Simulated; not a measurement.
## Co: geometry relaxation

- system: Co (Fm-3m, 3 atoms in the cell)
- method: DFT PBE, scalar-relativistic, plane waves, PAW, spin-polarised

The structure derives from a Materials Project entry. It belongs to a series of runs on one base structure; here: 3 of 3 Cd sites taken by Co, cell and atoms relaxed. Figures and captions count atoms from 1; the log counts them from 0 in places.

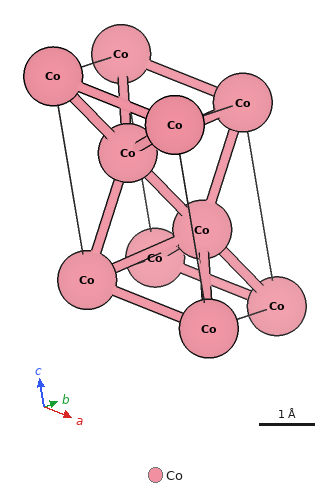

Fig. 1: The starting structure (ball-and-stick view of the cell of the calculation, seen slightly off an axis).

Results in brief

| quantity | value |
| --- | --- |
| outcome | converged |
| space group (tolerance 0.01 Å) | Fm-3m (225) |
| electrons treated | 51 |
| free energy | −15378.4165 eV |
| Fermi energy | 18.692 eV |
| gap on the k-point mesh | none (metallic) |
| net moment of the cell | 4.94 μB |
| integrated absolute moment | 5.39 μB |
| pressure | 0.03 GPa |
| final volume | 32.72 Å³ |
| largest force (length of the vector) at the end | under 0.001 eV/Å |
| final cell | a = 2.489 Å, b = 3.521 Å, c = 4.312 Å, α = 114.10°, β = 106.77°, γ = 90.00° |
| hardware | 1 thread of Arm Neoverse V2, 240 GiB of memory available, shared host |
| wall time | 4 min |
| peak memory | 1.2 GiB |

Input
```yaml
crystal:
  lattice:
    - [0.0, 1.7601098874, -1.7601098874]
    - [3.5202197748, 0.0, 0.0]
    - [-1.7601098874, -3.5202197748, -1.7601098874]
  atoms:
    - { symbol: Co, position: [0.3333333333, 0.3333333333, 0.6666666667], spin: 1.88 }
    - { symbol: Co, position: [0.6666666667, 0.6666666667, 0.3333333333], spin: 1.88 }
    - { symbol: Co, position: [0.0, 0.0, 0.0], spin: 1.88 }
basis:
  ecutwfc: 420
kpoints:
  mp_grid: { grid: [16, 16, 16] }
hamiltonian:
  xc: pbe
scf:
  occupations: { method: gaussian, width: 0.1 }
output:
  forces: true
  stress: true
  eigenvalues: true
  populations: true
magnetization:
  spin_polarized: true
relax:
  adjacent_minimum: "off"
  f_tol: 0.015
  max_steps: 60
  cell: { stress_tol: 0.15 }
```

Run as:
```bash
dft run input.yaml --threads 1 --pin off --max-ram 2560MiB --backend cpu --events-out ev --progress --plain --runs-dir out
```

The program's output
```
Engine: dft, aarch64-unknown-linux-gnu
Pseudopotentials: kind: paw
Pseudopotential: Co, paw, valence charge 17, recommended cutoff 420 eV (normal), Co.paw
Functional definition: PBE
  parameter kappa = 0.804
  parameter beta = 0.06672455060314922
  exchange = pbe_x(kappa = kappa, mu = beta*pi^2/3)
  correlation = pbe_c(beta = beta)
Crystal: 3 atoms, lattice volume = 32.717 Å³
Basis set: ecut = 420 eV, 621 PW (Γ), exchange–correlation on 36×48×60 points (8 copies of the dense FFT grid, shifted against one another)
Bands: 34, of which v1, the nominal top of the filled ones, is band 26 counted from 1 (25 counted from 0)
Symmetry: 24 space group operations
Space group: Fm-3m (ITA 225), of the structure as read, at distance tolerance 3.2e-5 Å
Magnetic group: BNS 225.116 (UNI 1618), of the structure as read, at distance tolerance 3.2e-5 Å
k-points: 621 of 4096
Non-local potential: Co, projectors of the file, l = 0: 3, l = 1: 2, l = 2: 3, l = 3: 1
PAW form: soft (Blöchl's): semilocal exchange-correlation on the pseudo side does not see the compensation charge
PAW one-centre angular grid: Co, 590 points (default); XC on 64 Gauss nodes
Initial density: superposition of atomic densities (chi_scale 0.1, normalization cell)
Starting moments: Σ|m| = 5.64 μB on 3 of 3 sites
Initial wavefunctions: pseudopotential atomic-orbital guess
Functional: x = pbe(κ = 0.804, μ = 0.2195149727645171), c = pbe(β = 0.06672455060314922)
SCF iter   1: F=—  HF=-15377.423348 eV  |F-HF|=—  |Δ(HF+E_count)|=         —  Δρ=9.61e-2 (↑3.58e-2 ↓9.61e-2)  dr2=3.25e0  dr2_m=2.95e-1  M=5.321 μB ∫|m|=5.505 μB  β_m=0.30  ethr=3.10e-3  ⟨swp⟩=5.7  Hψ=139414  notcnv=0
Mixer restart at iter 1: flushing history
preconditioner: auto → Kerker (q_TF=auto, 2.938 Å⁻¹)  [metal: Δε(μ)=0.002 eV  Ē_g=8.490 eV  σ=0.100 eV  W_gap=0.01  n_scr=10 (ndim 8)  ℏωp=33.7 eV  f_vac=0.000  D(μ)=3.40/eV (n_scr^D=38)]
spin=Collinear: Kerker preconditioning applied to the charge; magnetization (m = ρ↑ − ρ↓) channel mixes plain (no charge-response kernel on spin).
SCF iter   2: F=—  HF=-15376.447011 eV  |F-HF|=—  |Δ(HF+E_count)|=   9.76e-1  Δρ=4.05e-2 (↑1.63e-2 ↓4.05e-2)  dr2=2.23e-1  dr2_m=2.19e-1  M=5.316 μB ∫|m|=5.560 μB  β_m=0.37  ethr=3.10e-3  ⟨swp⟩=2.3  Hψ=70818  notcnv=0  defer=2935
SCF iter   3: F=—  HF=-15377.371226 eV  |F-HF|=—  |Δ(HF+E_count)|=         —  Δρ=2.00e-2 (↑2.00e-2 ↓1.10e-2)  dr2=2.13e-2  dr2_m=6.09e-2  M=5.230 μB ∫|m|=5.541 μB  β_m=0.37  ethr=4.38e-4  ⟨swp⟩=2.1  Hψ=54210  notcnv=0  defer=2936
Mixer restart at iter 3: flushing history
SCF iter   4: F=—  HF=-15377.863602 eV  |F-HF|=—  |Δ(HF+E_count)|=   4.92e-1  Δρ=1.36e-2 (↑1.36e-2 ↓5.60e-3)  dr2=2.86e-2  dr2_m=1.65e-2  M=5.153 μB ∫|m|=5.501 μB  β_m=0.62  ethr=4.18e-5  ⟨swp⟩=2.4  Hψ=73609  notcnv=0  defer=2942
SCF iter   5: F=—  HF=-15378.357779 eV  |F-HF|=—  |Δ(HF+E_count)|=   4.94e-1  Δρ=8.58e-3 (↑4.34e-3 ↓8.58e-3)  dr2=3.19e-2  dr2_m=4.00e-3  M=5.007 μB ∫|m|=5.422 μB  β_m=0.81  ethr=4.18e-5  ⟨swp⟩=2.0  Hψ=81489  notcnv=0  defer=2953
SCF iter   6: F=—  HF=-15378.410446 eV  |F-HF|=—  |Δ(HF+E_count)|=   5.27e-2  Δρ=2.27e-3 (↑1.37e-3 ↓2.27e-3)  dr2=2.47e-3  dr2_m=3.84e-4  M=4.963 μB ∫|m|=5.400 μB  β_m=0.79  ethr=4.18e-5  ⟨swp⟩=2.0  Hψ=68445  notcnv=0  defer=2930
SCF iter   7: F=—  HF=-15378.416039 eV  |F-HF|=—  |Δ(HF+E_count)|=   5.59e-3  Δρ=2.16e-3 (↑1.86e-3 ↓2.16e-3)  dr2=3.40e-3  dr2_m=2.74e-5  M=4.949 μB ∫|m|=5.394 μB  β_m=0.67  ethr=4.85e-6  ⟨swp⟩=2.0  Hψ=73835  notcnv=0  defer=2922
SCF iter   8: F=—  HF=-15378.416457 eV  |F-HF|=—  |Δ(HF+E_count)|=   4.18e-4  Δρ=4.33e-4 (↑2.24e-4 ↓4.33e-4)  dr2=2.73e-5  dr2_m=1.94e-5  M=4.940 μB ∫|m|=5.390 μB  β_m=0.83  ethr=4.85e-6  ⟨swp⟩=2.0  Hψ=59293  notcnv=0  defer=2927
SCF iter   9: F=—  HF=-15378.416519 eV  |F-HF|=—  |Δ(HF+E_count)|=   6.14e-5  Δρ=9.17e-5 (↑9.17e-5 ↓7.08e-5)  dr2=1.60e-6  dr2_m=1.28e-6  M=4.942 μB ∫|m|=5.391 μB  β_m=0.81  ethr=5.35e-8  ⟨swp⟩=2.0  Hψ=62604  notcnv=0  defer=2924
SCF iter  10: F=—  HF=-15378.416519 eV  |F-HF|=—  |Δ(HF+E_count)|=   4.23e-7  Δρ=4.26e-5 (↑3.11e-5 ↓4.26e-5)  dr2=3.98e-7  dr2_m=3.08e-7  M=4.942 μB ∫|m|=5.391 μB  β_m=0.91  ethr=3.14e-9  ⟨swp⟩=2.6  Hψ=71437  notcnv=0  defer=2924
SCF iter  11: F=-15378.416519 eV  HF=-15378.416519 eV  |F-HF|=1.91e-9  |Δ(HF+E_count)|=   3.55e-8  Δρ=4.79e-6 (↑4.17e-6 ↓4.79e-6)  dr2=1.35e-8  dr2_m=5.14e-10  M=4.942 μB ∫|m|=5.391 μB  ethr=1.96e-10  ⟨swp⟩=6.8  Hψ=152506  notcnv=0
SCF 1 converged in 11 iterations: F = -15378.416519 eV  dr2 = 1.35e-8
  greatest PAW one-centre occupation: 1.001 electrons in one spin orbital (limit 2), on the Co atom at site 2 (counted from 0), in its partial waves of l = 1
relax step   1: F+E_penalty+E_count = -15378.41651891 eV  Δ(F+E_penalty+E_count) = +0.000e0 eV  max|allowed force component| = 2.497e-26 eV/Å  Δτ_max = 0.0000 Å  P = +0.059 GPa  Ω = 32.717 Å³  (11 SCF iters, dr2 threshold 1.00e-7 eV, accepted)
Crystal: 3 atoms, lattice volume = 32.722 Å³
Initial density: handed on by an earlier stage of this run
Starting moments: Σ|m| = 5.64 μB on 3 of 3 sites; this step starts from the density that it was given
Initial wavefunctions: those handed on with the density
iter 1 solved again at ethr=1.28e-9 eV; its pass at ethr=3.10e-3 eV (dr2=6.55e-7 eV) is discarded
SCF iter   1: F=—  HF=-15378.416525 eV  |F-HF|=—  |Δ(HF+E_count)|=         —  Δρ=4.24e-5 (↑3.22e-5 ↓4.24e-5)  dr2=7.58e-7  dr2_m=1.29e-7  M=4.942 μB ∫|m|=5.391 μB  β_m=0.65  ethr=1.28e-9  ⟨swp⟩=3.2  Hψ=202068  notcnv=0
preconditioner: auto → none  [metal: Δε(μ)=0.000 eV  Ē_g=8.839 eV  σ=0.100 eV  W_gap=0.00  n_scr=2 (ndim 8)  ℏωp=33.7 eV  f_vac=0.000  D(μ)=3.65/eV (n_scr^D=46)]
SCF iter   2: F=—  HF=-15378.416525 eV  |F-HF|=—  |Δ(HF+E_count)|=   7.89e-8  Δρ=4.55e-5 (↑4.55e-5 ↓3.56e-5)  dr2=9.54e-7  dr2_m=4.24e-8  M=4.942 μB ∫|m|=5.391 μB  β_m=0.30  ethr=1.28e-9  ⟨swp⟩=2.0  Hψ=74350  notcnv=0
SCF iter   3: F=—  HF=-15378.416525 eV  |F-HF|=—  |Δ(HF+E_count)|=   2.07e-7  Δρ=1.73e-5 (↑7.84e-6 ↓1.73e-5)  dr2=2.02e-8  dr2_m=3.89e-8  M=4.942 μB ∫|m|=5.391 μB  β_m=0.55  ethr=1.28e-9  ⟨swp⟩=2.5  Hψ=69983  notcnv=0
SCF iter   4: F=—  HF=-15378.416525 eV  |F-HF|=—  |Δ(HF+E_count)|=   1.87e-7  Δρ=7.04e-6 (↑1.71e-6 ↓7.04e-6)  dr2=1.10e-8  dr2_m=3.88e-9  M=4.942 μB ∫|m|=5.391 μB  β_m=0.78  ethr=3.96e-11  ⟨swp⟩=2.0  Hψ=74148  notcnv=0
SCF iter   5: F=-15378.416525 eV  HF=-15378.416525 eV  |F-HF|=9.51e-10  |Δ(HF+E_count)|=   3.73e-8  Δρ=2.79e-6 (↑5.55e-7 ↓2.79e-6)  dr2=1.56e-9  dr2_m=6.02e-10  M=4.942 μB ∫|m|=5.391 μB  ethr=2.17e-11  ⟨swp⟩=1.1  Hψ=124761  notcnv=0
SCF 2 converged in 5 iterations: F = -15378.416525 eV  dr2 = 1.56e-9
relax step   2: F+E_penalty+E_count = -15378.41652477 eV  Δ(F+E_penalty+E_count) = -5.861e-6 eV  max|allowed force component| = 4.319e-27 eV/Å  Δτ_max = 0.0000 Å  P = +0.026 GPa  Ω = 32.722 Å³  energy of the carried Pulay correction = -5.619e-6 eV  (5 SCF iters, dr2 threshold 7.56e-8 eV, accepted)
Initial wavefunctions: pseudopotential atomic-orbital guess (no wavefunctions were taken with the density)
iter 1 solved again at ethr=4.34e-9 eV; its pass at ethr=3.10e-3 eV (dr2=2.22e-6 eV) is discarded
SCF iter   1: F=—  HF=-15378.416531 eV  |F-HF|=—  |Δ(HF+E_count)|=         —  Δρ=2.35e-6 (↑1.59e-6 ↓2.35e-6)  dr2=3.77e-10  dr2_m=7.57e-10  M=4.942 μB ∫|m|=5.391 μB  β_m=0.65  ethr=4.34e-9  ⟨swp⟩=4.0  Hψ=286717  notcnv=0
SCF iter   2: F=—  HF=-15378.416531 eV  |F-HF|=—  |Δ(HF+E_count)|=   1.04e-8  Δρ=1.20e-6 (↑4.24e-7 ↓1.20e-6)  dr2=2.08e-10  dr2_m=1.29e-10  M=4.942 μB ∫|m|=5.391 μB  β_m=0.65  ethr=1.00e-12  ⟨swp⟩=2.5  Hψ=77029  notcnv=0
SCF iter   3: F=-15378.416531 eV  HF=-15378.416531 eV  |F-HF|=2.04e-10  |Δ(HF+E_count)|=  4.38e-10  Δρ=9.29e-7 (↑9.29e-7 ↓2.83e-7)  dr2=1.69e-10  dr2_m=4.54e-11  M=4.942 μB ∫|m|=5.391 μB  ethr=1.00e-12  ⟨swp⟩=2.6  Hψ=151098  notcnv=0
SCF 3 converged in 3 iterations: F = -15378.416531 eV  dr2 = 1.69e-10
relax step   3: F+E_penalty+E_count = -15378.41653144 eV  Δ(F+E_penalty+E_count) = -6.666e-6 eV  max|allowed force component| = 3.450e-28 eV/Å  Δτ_max = 0.0000 Å  P = +0.026 GPa  Ω = 32.722 Å³  stress off target by 1.06e-1 GPa  SCF on the basis re-selected at this cell (its energy is not comparable with the rows above)  (3 SCF iters)
```

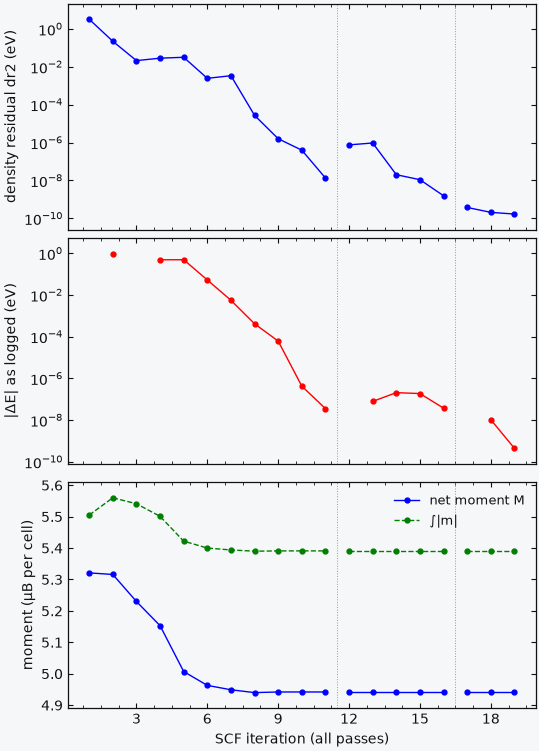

Fig. 2: Convergence of the self-consistent field: density residual dr2, size of the energy change and magnetic moment against the SCF iteration. The dotted lines part the SCF passes of the relaxation: geometry steps, rejected trials and re-solves on a re-selected basis. The passes take 11, 5 and 3 iterations. The net moment goes from 5.3 to 4.9 μB per cell.

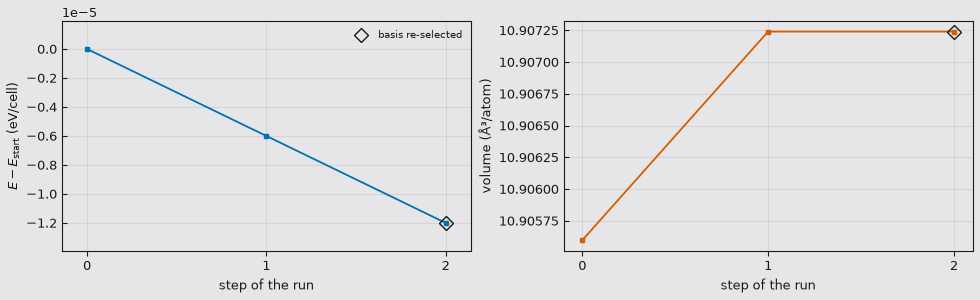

Fig. 3: Progress of the relaxation, step by step (the first geometry is step 0 here and step 1 in the log). The energy falls by next to nothing (0.0 meV per cell of the calculation) in 1 geometry step. All forces vanish by symmetry, so only the cell relaxes. Pressure: 0.06 GPa at the start and 0.03 GPa at the end. The atoms keep their places relative to the cell (all moves are under 0.005 Å). The space group stays Fm-3m (No. 225). A last SCF at the same geometry on a re-selected plane-wave basis shifts the energy by next to nothing (0.0 meV per cell of the calculation).

```
basis re-selected at this cell: Δ(F+E_penalty+E_count) = -6.666e-6 eV, ΔP = +0.001 GPa vs the last step (what re-selecting the basis moved, of the pressure what is left beyond the Pulay correction that the steps carried, after the strain that the cell walked since its last selection, with what the two solves' SCF thresholds leave and, on support functions, any second-order correction that the steps lacked; it is no measure of the basis error at this ecutwfc). This SCF's stress stands 1.06e-1 GPa from its target on what of the cell is left free (relax.cell.stress_tol is 1.50e-1 GPa) and its largest allowed force component is 3.45e-28 eV/Å (relax.f_tol is 1.50e-2 eV/Å): within both
SCF converged after 3 iterations
Magnetization: 4.9423 μB (27.9711 up, 23.0289 down)
Absolute magnetization: 5.3921 μB (∫|ρ↑−ρ↓|, with the PAW one-centre terms)
Spin contamination: 0.0790 ħ² per cell (⟨S²⟩ above its minimum at these occupations)
Per-site moments (μB) at R_I (Å): [(1.7161409713131879, 1.026595650824334), (1.7161409713131872, 1.026595650824334), (1.7161409713131877, 1.026595650824334)]
Free energy (F): -15378.416531 eV
Harris-Foulkes:  -15378.416531 eV  (|F-HF|=2.04e-10)
Internal energy: -15378.398300 eV  (E = F + TS)
E sigma→0 (E₀):  -15378.407416 eV
Entropy (-TS):   -0.018231 eV (-6.077 meV/atom)
Fermi energy:    18.691845 eV
--- Per-component energies (eV) ---
  E_band       = -737.633839
  E_kinetic    = 1360.285855
  E_local      = -8518.622408  (includes V_loc(G=0)·N_el)
  E_nonlocal   = 1362.412936
  E_hartree    = 3569.468807
  E_xc         = -476.879065
  E_vxc        = -615.370710  (∫ρ·V_xc dr)
  E_paw        = -4545.346001  (= ΣΔE_a)
  E_vpaw       = -1465.275914  (= ΣTr[D̂ρ^β])
  E_aug_tail   = 0.000319  (compensation charges beyond the density's cutoff)
  E_ewald      = -8129.718744
  E_smearing   = -0.018231  (= −TS)
  E_closure    = -0.000000  (closes the sum)
  Σ components = -15378.416531   (vs F -15378.416531, Δ=0.00e0)
--- Forces (eV/Å), atoms counted from 1 ---
  atom   1  Co     0.00000000     0.00000000     0.00000000
  atom   2  Co     0.00000000     0.00000000    -0.00000000
  atom   3  Co     0.00000000     0.00000000     0.00000000
  max |Σ_I F_I| component: 5.17e-28 eV/Å
--- Stress (GPa, compression-positive) ---
        0.106166       0.000000       0.000000
        0.000000      -0.013565       0.037972
        0.000000       0.037972      -0.013565
  P = ⅓ Tr σ = 0.0263 GPa (0.263 kbar)
--- Band table (eV; the first three rows and the last of 1242) ---
  k-point 0 ↑: bands = ["-77.5048", "-77.4383", "-77.4383", "-40.7902", "-40.7902", "-40.7876", "-40.7876", "-40.6528", "-40.6528", "-40.5771", "-40.5763", "-40.5756", "9.5707", "14.5132", "14.5132", "14.7670", "14.7670", "15.8017", "15.8017", "15.9489", "15.9496", "15.9506", "16.8739", "16.8739", "16.9900", "16.9912", "17.6594", "17.6594", "23.5154", "23.5154", "26.2710", "26.2710", "29.3811", "29.3811"]
  k-point 1 ↑: bands = ["-77.5042", "-77.4405", "-77.4366", "-40.8057", "-40.8007", "-40.7763", "-40.7685", "-40.6608", "-40.6445", "-40.5805", "-40.5773", "-40.5759", "9.6168", "14.3100", "14.6635", "14.6655", "14.8620", "15.5993", "15.9350", "15.9610", "15.9629", "16.0493", "16.7475", "16.9801", "16.9908", "17.0165", "17.5360", "17.7719", "22.3734", "24.7450", "25.3579", "27.2248", "29.0641", "29.7927"]
  k-point 2 ↑: bands = ["-77.5025", "-77.4435", "-77.4354", "-40.8224", "-40.8068", "-40.7604", "-40.7488", "-40.6683", "-40.6362", "-40.5905", "-40.5803", "-40.5767", "9.7544", "14.1030", "14.5349", "14.6584", "15.0262", "15.4428", "15.8925", "15.9919", "16.0025", "16.3400", "16.6426", "16.9480", "16.9952", "17.1687", "17.4034", "17.8721", "21.3396", "24.4891", "26.0329", "28.2167", "28.8421", "30.3050"]
  k-point 620 ↓: bands = ["-75.3540", "-75.3540", "-75.3399", "-38.8458", "-38.8458", "-38.7505", "-38.7486", "-38.6524", "-38.6161", "-38.6161", "-38.5851", "-38.5851", "14.8454", "14.8454", "15.6016", "16.5273", "16.5278", "16.8700", "16.8700", "17.4985", "17.4985", "17.8896", "17.8896", "18.8457", "19.7731", "19.7731", "20.0104", "21.5486", "21.5486", "25.7949", "25.7949", "27.0307", "27.0325", "29.3707"]
--- Relaxed structure (2 steps of the walk, 2 accepted, 1 SCFs on fresh bases) ---
  F+E_penalty+E_count = -15378.41653144 eV   max|allowed force component| = 3.450e-28 eV/Å   (the final SCF, on the basis selected at the relaxed cell)
  cell:  # Å, volume = 32.7217 Å³
    - [2.1639218581866807e-34, 1.7597884757200088, -1.7597884757200088]
    - [3.521367743717805, 1.854790164160012e-34, -2.473053552213349e-34]
    - [-1.7606838718589024, -3.520079342299451, -1.7602908665794421]
  atoms:
    - { symbol: Co, position: [0.3333333333333333, 0.3333333333333333, 0.6666666666666666] }
    - { symbol: Co, position: [0.6666666666666666, 0.6666666666666667, 0.3333333333333333] }
    - { symbol: Co, position: [4.947057921769261e-40, 1.2367644804423153e-40, 2.4735289608846305e-40] }
--- Löwdin populations: 3 sites ---
  site symbol       q [e]    m [muB]
     0     Co     16.7733     1.7107
     1     Co     16.7733     1.7107
     2     Co     16.7733     1.7107
  spilling = 0.013338 (of n_electrons = 51.000000)
```

File populations.tsv
```
# site	symbol	l	j	q_up	q_dn
# orbitals = lowdin
# n_electrons = 51.000000
# spilling = 0.013338
0	Co	0_3S	-	0.993678	0.993941
0	Co	0_4S	-	0.463758	0.494347
0	Co	1_3P	-	2.998819	2.998671
0	Co	2_3D	-	4.785728	3.044318
1	Co	0_3S	-	0.993678	0.993941
1	Co	0_4S	-	0.463758	0.494347
1	Co	1_3P	-	2.998819	2.998671
1	Co	2_3D	-	4.785728	3.044318
2	Co	0_3S	-	0.993678	0.993941
2	Co	0_4S	-	0.463758	0.494347
2	Co	1_3P	-	2.998819	2.998671
2	Co	2_3D	-	4.785728	3.044318
```

Trajectory as extended XYZ (Å, eV, eV/Å), 3 frames, from step=1 to step=3
```
3
Lattice="0.0000 1.7601 -1.7601 3.5202 0.0000 0.0000 -1.7601 -3.5202 -1.7601" Properties=species:S:1:pos:R:3:forces:R:3 step=1 energy=-15378.41652 pressure_GPa=0.06
Co    0.0000   -1.7601   -1.7601    0.0000   0.0000   0.0000
Co    1.7601    0.0000   -1.7601    0.0000   0.0000   0.0000
Co    0.0000    0.0000    0.0000    0.0000   0.0000   0.0000
3
Lattice="0.0000 1.7598 -1.7598 3.5214 0.0000 0.0000 -1.7607 -3.5201 -1.7603" Properties=species:S:1:pos:R:3:forces:R:3 step=2 energy=-15378.41653 pressure_GPa=0.03
Co    0.0000   -1.7601   -1.7601    0.0000   0.0000   0.0000
Co    1.7607   -0.0002   -1.7600    0.0000   0.0000   0.0000
Co    0.0000    0.0000    0.0000    0.0000   0.0000   0.0000
3
Lattice="0.0000 1.7598 -1.7598 3.5214 0.0000 0.0000 -1.7607 -3.5201 -1.7603" Properties=species:S:1:pos:R:3:forces:R:3 step=3 energy=-15378.41653 pressure_GPa=0.03
Co    0.0000   -1.7601   -1.7601    0.0000   0.0000   0.0000
Co    1.7607   -0.0002   -1.7600    0.0000   0.0000   0.0000
Co    0.0000    0.0000    0.0000    0.0000   0.0000   0.0000
```

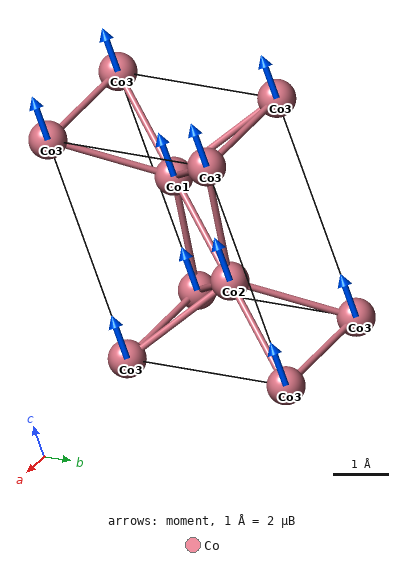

Fig. 4: Magnetic moments of the sites as blue arrows (ball-and-stick view of the cell of the calculation, seen at an oblique angle; atoms are numbered from 1 in the order of the input); small moments hardly show. The run is collinear, so the axis drawn is arbitrary. Site moments: all 3 Co atoms (1.72 μB). They are counted near the atoms and needn't add up to the moment of the cell.
